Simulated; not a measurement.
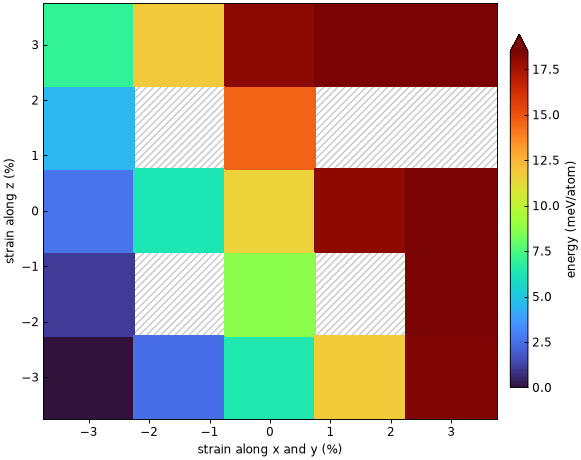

Energy landscape of Li (Fm-3m, No. 225; 1 atom in the cell). The cell is strained homogeneously, by one strain along x and y and another along z, with fractional coordinates fixed (x, y and z along the cube axes). Coordinates scanned: (1) strain along x and y; (2) strain along z. Grid: 5 × 5 points. At 5 points there is no value. Energies: meV/atom, counted from the lowest grid point. The reference cell is the one listed in the database, not relaxed at this level. These are results of an electronic-structure code, DFT LDA, scalar-relativistic, plane waves, PAW, not measurements. Settings: cutoff 420 eV, k-mesh 18×18×18, gaussian smearing 0.15 eV, no spin polarisation.

Drawn: one coloured cell a grid point, one colour for all values above the top of the scale, hatched blanks where no value was computed. 

Summarise what can be read from the map.

Answer. The lowest grid point is at strain along x and y = −3.0 %, strain along z = −3.0 %. It lies at the edge of the scanned range, so the true minimum may lie outside. The highest grid point, strain along x and y = 3.0 %, strain along z = 3.0 %, lies 34.6 meV/atom above the lowest.

Grid values (meV/atom):

| strain along z ↓, strain along x and y → | −3.0 | −1.5 | 0.0 | 1.5 | 3.0 |
| --- | --- | --- | --- | --- | --- |
| 3.0 | 7.0 | 11.8 | 18.1 | 25.7 | 34.6 |
| 1.5 | 4.5 | – | 14.6 | – | – |
| 0.0 | 2.6 | 6.2 | 11.4 | 18.0 | 25.8 |
| −1.5 | 1.0 | – | 8.7 | – | 21.9 |
| −3.0 | 0.0 | 2.4 | 6.4 | 11.8 | 18.4 |
